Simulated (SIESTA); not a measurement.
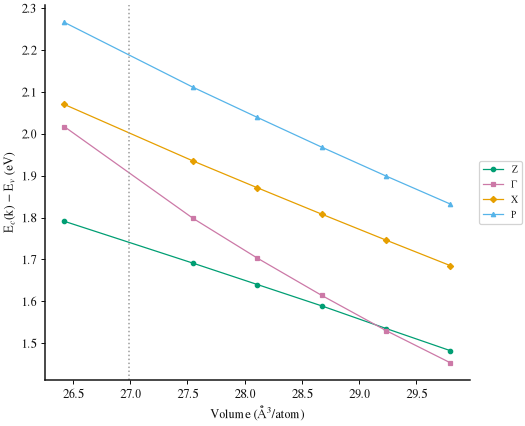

Lowest conduction level at each named k point, counted from the valence-band top at Γ. In reduced coordinates of the cell that was run, Z is (0.5, 0.5, −0.5), X is (0, 0, 0.5) and P is (0.25, 0.25, 0.25). One run is left out (dotted line).

System: GeSe₂, space group I-42d (No. 122), 6 atoms in the primitive cell. The cell is scaled at fixed shape and fractional positions. At 28.11 Å³/atom, a = 5.937 Å, c = 9.571 Å (tetragonal axes). Computed with SIESTA 5.4.2: PBEsol, PseudoDojo 0.4 standard (PBEsol files), no spin polarisation, no spin-orbit coupling, 4×4×4 k mesh, Fermi-Dirac smearing of 0.05 eV.

```
       volume  Z (eV)  Γ (eV)  X (eV)  P (eV)
26.42 Å³/atom    1.79    2.02    2.07    2.27
27.55 Å³/atom    1.69    1.80    1.94    2.11
28.11 Å³/atom    1.64    1.70    1.87    2.04
28.67 Å³/atom    1.59    1.61    1.81    1.97
29.24 Å³/atom    1.53    1.53    1.75    1.90
29.80 Å³/atom    1.48    1.45    1.68    1.83
```

Question: What does the missing run, at 26.99 Å³/atom, give?

Answer: Fits through the other points against the logarithm of the volume give 1.74 eV at Z (a straight line), 1.90 eV at Γ (a parabola), 2.00 eV at X (a straight line) and 2.19 eV at P (a straight line). The run itself gives 1.74, 1.90, 2.00 and 2.19 eV, within 0.01 eV of the estimates.

Question: What are the deformation potentials dE/d ln V?

Answer: Straight lines against ln V have slopes of −2.6 eV at Z, −4.7 eV at Γ, −3.2 eV at X and −3.6 eV at P.

The basis of atomic orbitals isn't converged, which shifts gaps and empty levels. Spin-orbit coupling is left out, which matters for Se and Ge. LDA, GGA and most meta-GGA functionals understate gaps. The cell comes from a database of computed structures, and whether it is the stable form of this composition wasn't checked.

Time and hardware: 7 timed runs behind this (PBEsol single point; inputs of 6 atoms) took 86 to 98 s of wall time each (median 89 s), on one thread of Arm Neoverse V1. Launch command of the longest: `siesta < GeSe2.fdf > GeSe2.out 2>&1`. The hosts were shared with other jobs.
